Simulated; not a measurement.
## Band-structure calculation, with input and output: TiO2 (part 2 of 2)

Continued. System: TiO2 (I4₁/amd, 6 atoms in the cell). Method: DFT, PBE, PAW with the program's default frozen-core files, scalar-relativistic, no spin polarisation; cutoff 420 eV, 13×13×13 k-mesh, Fermi–Dirac smearing of 0.08 eV. The structure derives from an entry of the Crystallography Open Database. It belongs to a series of runs on one base structure; here: PAW files in place of LAPW.

Geometry of the input (Å; fractional positions):
```
-1.8925  1.8925  4.7570
1.8925  -1.8925  4.7570
1.8925  1.8925  -4.7570
Ti 0.0000  0.0000  0.0000
Ti 0.7500  0.2500  0.5000
O  0.2066  0.2066  0.0000
O  0.9566  0.4566  0.5000
O  0.5434  0.0434  0.5000
O  0.7934  0.7934  0.0000
```

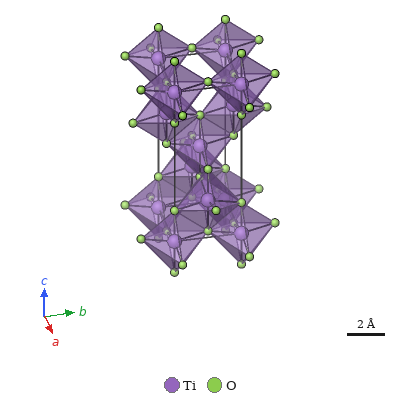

The structure as given in the input (polyhedral view of the cell 2 times as large as that of the calculation, set on its symmetry axes, seen at an oblique angle; polyhedra are completed across the faces of the cell).

## File bader_charges.tsv
```
# site	symbol	x_ang	y_ang	z_ang	partial_charge_e	electrons	volume_ang3	relative_density_drop	shared_charge_e	partial_wave_shift_e
# quadrature_error_electrons = 4.7e-4
0	Ti	0.0000	0.0000	0.0000	2.27711	19.72289	7.03	-	2.27711	0.00442
1	Ti	0.0000	1.8925	2.3785	2.27711	19.72289	7.03	-	2.27711	0.00442
2	O	0.0000	0.0000	1.9656	-1.13856	9.13856	13.52	-	-1.13856	0.00221
3	O	0.0000	1.8925	4.3441	-1.13856	9.13856	13.52	-	-1.13856	0.00221
4	O	0.0000	1.8925	0.4129	-1.13855	9.13855	13.52	-	-1.13855	0.00221
5	O	0.0000	0.0000	7.5484	-1.13855	9.13855	13.52	-	-1.13855	0.00221
```

## File dos.tsv
```
# E-E_F[eV]	g_bin_mean(E)[states/eV]	N(E)
# format = dft-dos/2
# fermi_ev = 8.480173
# fermi_mp_grid = 13 13 13
# fermi_mp_shift = 0 0 0
# g_bin_mean(E): the states in a bin one row spacing wide, centred on E, divided by that spacing. States that the method places at a single energy (under output.dos.method: tetrahedron, those of a tetrahedron whose four corners have one energy) are counted whole in the row whose bin holds that energy (on the edge of two bins, in the lower row). The sum of g_bin_mean over a run of rows, times the row spacing, is the number of states from half a spacing under the first of them to half a spacing over the last (a plain sum, not the trapezoid rule).
-14.000000	0.000000e0	2.400000e1
-13.800000	0.000000e0	2.400000e1
-13.600000	0.000000e0	2.400000e1
-13.400000	0.000000e0	2.400000e1
-13.200000	0.000000e0	2.400000e1
-13.000000	0.000000e0	2.400000e1
-12.800000	0.000000e0	2.400000e1
-12.600000	0.000000e0	2.400000e1
-12.400000	0.000000e0	2.400000e1
-12.200000	0.000000e0	2.400000e1
-12.000000	0.000000e0	2.400000e1
-11.800000	0.000000e0	2.400000e1
-11.600000	0.000000e0	2.400000e1
-11.400000	0.000000e0	2.400000e1
-11.200000	0.000000e0	2.400000e1
-11.000000	0.000000e0	2.400000e1
-10.800000	0.000000e0	2.400000e1
-10.600000	0.000000e0	2.400000e1
-10.400000	0.000000e0	2.400000e1
-10.200000	0.000000e0	2.400000e1
-10.000000	0.000000e0	2.400000e1
-9.800000	0.000000e0	2.400000e1
-9.600000	0.000000e0	2.400000e1
-9.400000	0.000000e0	2.400000e1
-9.200000	0.000000e0	2.400000e1
-9.000000	0.000000e0	2.400000e1
-8.800000	0.000000e0	2.400000e1
-8.600000	0.000000e0	2.400000e1
-8.400000	0.000000e0	2.400000e1
-8.200000	0.000000e0	2.400000e1
-8.000000	0.000000e0	2.400000e1
-7.800000	0.000000e0	2.400000e1
-7.600000	0.000000e0	2.400000e1
-7.400000	0.000000e0	2.400000e1
-7.200000	0.000000e0	2.400000e1
-7.000000	0.000000e0	2.400000e1
-6.800000	0.000000e0	2.400000e1
-6.600000	0.000000e0	2.400000e1
-6.400000	0.000000e0	2.400000e1
-6.200000	0.000000e0	2.400000e1
-6.000000	0.000000e0	2.400000e1
-5.800000	6.519474e0	2.449710e1
-5.600000	5.361645e0	2.593392e1
-5.400000	3.846392e0	2.668641e1
-5.200000	6.316446e0	2.776219e1
-5.000000	7.182267e0	2.915035e1
-4.800000	7.131875e0	3.062013e1
-4.600000	6.048642e0	3.191828e1
-4.400000	3.330564e0	3.282993e1
-4.200000	3.698110e0	3.355947e1
-4.000000	3.922749e0	3.423226e1
-3.800000	4.993504e0	3.518987e1
-3.600000	4.407571e0	3.611154e1
-3.400000	5.668339e0	3.707730e1
-3.200000	5.530779e0	3.828904e1
-3.000000	4.453871e0	3.924515e1
-2.800000	3.768198e0	4.005068e1
-2.600000	4.559058e0	4.089704e1
-2.400000	3.841690e0	4.174522e1
-2.200000	5.601754e0	4.257194e1
-2.000000	5.828707e0	4.375351e1
-1.800000	8.160298e0	4.526320e1
-1.600000	5.524998e0	4.657784e1
-1.400000	3.822865e0	4.763948e1
-1.200000	4.802059e-1	4.799985e1
-1.000000	0.000000e0	4.800000e1
-0.800000	0.000000e0	4.800000e1
-0.600000	0.000000e0	4.800000e1
-0.400000	0.000000e0	4.800000e1
-0.200000	0.000000e0	4.800000e1
0.000000	0.000000e0	4.800000e1
0.200000	0.000000e0	4.800000e1
0.400000	0.000000e0	4.800000e1
0.600000	0.000000e0	4.800000e1
0.800000	0.000000e0	4.800000e1
1.000000	2.337233e-2	4.800002e1
1.200000	2.256146e-1	4.802236e1
1.400000	4.954693e-1	4.809047e1
1.600000	1.003318e0	4.823171e1
1.800000	3.340138e0	4.856503e1
2.000000	7.242803e0	4.958803e1
2.200000	7.655054e0	5.136825e1
2.400000	9.820000e0	5.262896e1
2.600000	1.110669e1	5.525037e1
2.800000	3.544074e0	5.658126e1
3.000000	4.097296e0	5.726188e1
3.200000	5.824407e0	5.830348e1
3.400000	3.584948e0	5.937931e1
3.600000	1.748006e0	5.977811e1
3.800000	2.888058e-1	6.000000e1
4.000000	0.000000e0	6.000000e1
4.200000	0.000000e0	6.000000e1
4.400000	0.000000e0	6.000000e1
4.600000	0.000000e0	6.000000e1
4.800000	0.000000e0	6.000000e1
5.000000	0.000000e0	6.000000e1
5.200000	0.000000e0	6.000000e1
5.400000	0.000000e0	6.000000e1
5.600000	0.000000e0	6.000000e1
5.800000	0.000000e0	6.000000e1
6.000000	0.000000e0	6.000000e1
6.200000	0.000000e0	6.000000e1
6.400000	0.000000e0	6.000000e1
6.600000	0.000000e0	6.000000e1
6.800000	0.000000e0	6.000000e1
7.000000	0.000000e0	6.000000e1
7.200000	0.000000e0	6.000000e1
7.400000	0.000000e0	6.000000e1
7.600000	0.000000e0	6.000000e1
7.800000	0.000000e0	6.000000e1
8.000000	0.000000e0	6.000000e1
```

## File populations.tsv
```
# site	symbol	l	j	q
# orbitals = lowdin
# n_electrons = 48.000000
# spilling = 0.003299
0	Ti	0_3S	-	1.927638
0	Ti	0_4S	-	0.432756
0	Ti	1_3P	-	5.986067
0	Ti	2_3D	-	2.296018
1	Ti	0_3S	-	1.927638
1	Ti	0_4S	-	0.432756
1	Ti	1_3P	-	5.986067
1	Ti	2_3D	-	2.296018
2	O	0_2S	-	1.750745
2	O	1_2P	-	4.888426
3	O	0_2S	-	1.750745
3	O	1_2P	-	4.888426
4	O	0_2S	-	1.750745
4	O	1_2P	-	4.888426
5	O	0_2S	-	1.750745
5	O	1_2P	-	4.888426
```

## File rho_z.tsv
```
# z_ang	rho[e/angstrom^3]
# format = dft-planar-average/11
# lattice	-1.892500000	1.892500000	4.757000000
# lattice	1.892500000	-1.892500000	4.757000000
# lattice	1.892500000	1.892500000	-4.757000000
# sites	6
# site	22	0.000000000	0.000000000	0.000000000
# site	22	0.000000000	1.892500000	2.378500000
# site	8	0.000000000	0.000000000	1.965592400
# site	8	0.000000000	1.892500000	4.344092400
# site	8	0.000000000	1.892500000	0.412907600
# site	8	0.000000000	0.000000000	7.548407600
0.000000	9.904231e-1
0.136455	9.773562e-1
0.272911	9.389816e-1
0.409366	8.779175e-1
0.545822	7.989015e-1
0.682277	7.089927e-1
0.818733	6.172183e-1
0.955188	5.334350e-1
1.091644	4.667125e-1
1.228099	4.239496e-1
1.364555	4.092514e-1
1.501010	4.239496e-1
1.637466	4.667125e-1
1.773921	5.334350e-1
1.910377	6.172183e-1
2.046832	7.089927e-1
2.183288	7.989015e-1
2.319743	8.779175e-1
2.456199	9.389816e-1
2.592654	9.773562e-1
2.729110	9.904231e-1
2.865565	9.773562e-1
3.002021	9.389816e-1
3.138476	8.779175e-1
3.274932	7.989015e-1
3.411387	7.089927e-1
3.547843	6.172183e-1
3.684298	5.334350e-1
3.820754	4.667125e-1
3.957209	4.239496e-1
4.093665	4.092514e-1
4.230120	4.239496e-1
4.366576	4.667125e-1
4.503031	5.334350e-1
4.639487	6.172183e-1
4.775942	7.089927e-1
4.912398	7.989015e-1
5.048853	8.779175e-1
5.185309	9.389816e-1
5.321764	9.773562e-1
```

## File v_z.tsv
```
# z_ang	v_es[eV]	v_tot[eV]
# format = dft-planar-average/11
# xc	pbe
# density_cutoff_ev	1680
# datasets	Ti=:simpson_from_first_knot:soft	O=:simpson_from_first_knot:soft
# lattice	-1.892500000	1.892500000	4.757000000
# lattice	1.892500000	-1.892500000	4.757000000
# lattice	1.892500000	1.892500000	-4.757000000
# sites	6
# site	22	0.000000000	0.000000000	0.000000000
# site	22	0.000000000	1.892500000	2.378500000
# site	8	0.000000000	0.000000000	1.965592400
# site	8	0.000000000	1.892500000	4.344092400
# site	8	0.000000000	1.892500000	0.412907600
# site	8	0.000000000	0.000000000	7.548407600
0.000000	2.791768e0	-7.955920e0
0.136455	2.868949e0	-7.868783e0
0.272911	3.096258e0	-7.610099e0
0.409366	3.458193e0	-7.193037e0
0.545822	3.926313e0	-6.646876e0
0.682277	4.458607e0	-6.019073e0
0.818733	5.013786e0	-5.359306e0
0.955188	5.573511e0	-4.695836e0
1.091644	6.132012e0	-4.046557e0
1.228099	6.589634e0	-3.525580e0
1.364555	6.770246e0	-3.322057e0
1.501010	6.589634e0	-3.525580e0
1.637466	6.132012e0	-4.046557e0
1.773921	5.573511e0	-4.695836e0
1.910377	5.013786e0	-5.359306e0
2.046832	4.458607e0	-6.019073e0
2.183288	3.926313e0	-6.646876e0
2.319743	3.458193e0	-7.193037e0
2.456199	3.096258e0	-7.610099e0
2.592654	2.868949e0	-7.868783e0
2.729110	2.791768e0	-7.955920e0
2.865565	2.868949e0	-7.868783e0
3.002021	3.096258e0	-7.610099e0
3.138476	3.458193e0	-7.193037e0
3.274932	3.926313e0	-6.646876e0
3.411387	4.458607e0	-6.019073e0
3.547843	5.013786e0	-5.359306e0
3.684298	5.573511e0	-4.695836e0
3.820754	6.132012e0	-4.046557e0
3.957209	6.589634e0	-3.525580e0
4.093665	6.770246e0	-3.322057e0
4.230120	6.589634e0	-3.525580e0
4.366576	6.132012e0	-4.046557e0
4.503031	5.573511e0	-4.695836e0
4.639487	5.013786e0	-5.359306e0
4.775942	4.458607e0	-6.019073e0
4.912398	3.926313e0	-6.646876e0
5.048853	3.458193e0	-7.193037e0
5.185309	3.096258e0	-7.610099e0
5.321764	2.868949e0	-7.868783e0
```

## Key numbers

```json
{"quantity": "outcome", "value": "converged"}
{"quantity": "space group (tolerance 0.01 Å)", "value": "I4₁/amd (141)"}
{"quantity": "electrons treated", "value": "48"}
{"quantity": "free energy", "value": "−7277.4590 eV"}
{"quantity": "Fermi energy", "value": "8.480 eV"}
{"quantity": "pressure", "value": "5.94 GPa"}
{"quantity": "field gradient V_zz (10²¹ V/m²)", "value": "Ti −0.20, Ti −0.20, O 1.87, O 1.87, O 1.87, O 1.87"}
{"quantity": "electronic character", "value": "gap of 2.17 eV"}
{"quantity": "largest force (length of the vector)", "value": "0.336 eV/Å"}
{"quantity": "hardware", "value": "2 threads of Arm Neoverse V2, 24 GiB of memory available, shared host"}
{"quantity": "wall time", "value": "39 s (CPU time 78 s)"}
{"quantity": "peak memory", "value": "0.61 GiB"}
```
